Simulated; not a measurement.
Start from this file.

```
Si Mo
1.0
     3.19037    0.00000    0.00000
     0.00000    3.19037    0.00000
     0.00000    0.00000    7.82094
Si Mo
4 2
Direct
  0.50000 0.50000 0.83509
  0.00000 0.00000 0.66491
  0.00000 0.00000 0.33509
  0.50000 0.50000 0.16491
  0.00000 0.00000 0.00000
  0.50000 0.50000 0.50000
```

Before looking at a picture, describe the arrangement of atoms.

Answer. The solid is Si₂Mo. Space group: I4/mmm (No. 139). Lattice: body-centred tetragonal. One cell contains 4 Si, 2 Mo, 6 atoms in all. About every Mo there are ten Si at 2.60 to 2.62 Å. Some metal-metal contacts may not be counted. The bonds build a three-dimensional framework.

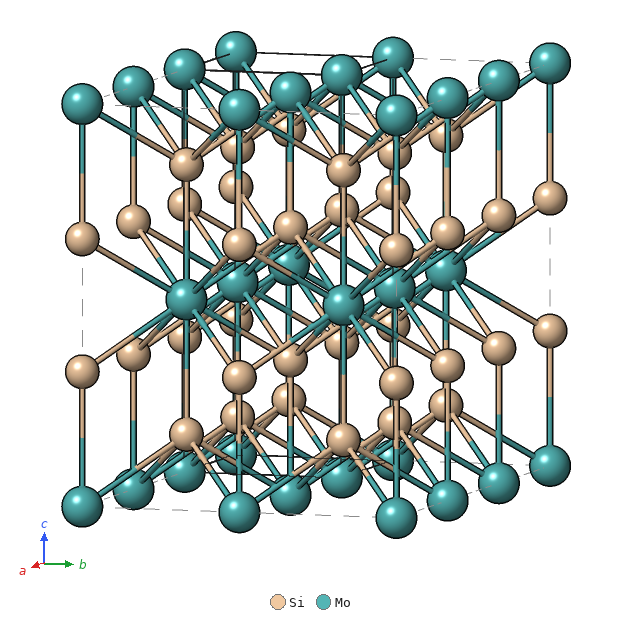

This ball-and-stick model is shown slightly off an axis. The conventional unit cell (solid box) is repeated to 3×2×1 cells.

The model was built from a structure as deposited in the Crystallography Open Database. This is the structure after a relaxation with DFT PBEsol, scalar-relativistic, plane waves, PAW.

The PBEsol cell relaxation behind this (3 atoms in its input) took 3.4 min of wall time on 2 threads of Intel Xeon Platinum 8488C (Sapphire Rapids), with a peak memory of 1.3 GiB. The host was shared, and the program was a development build.
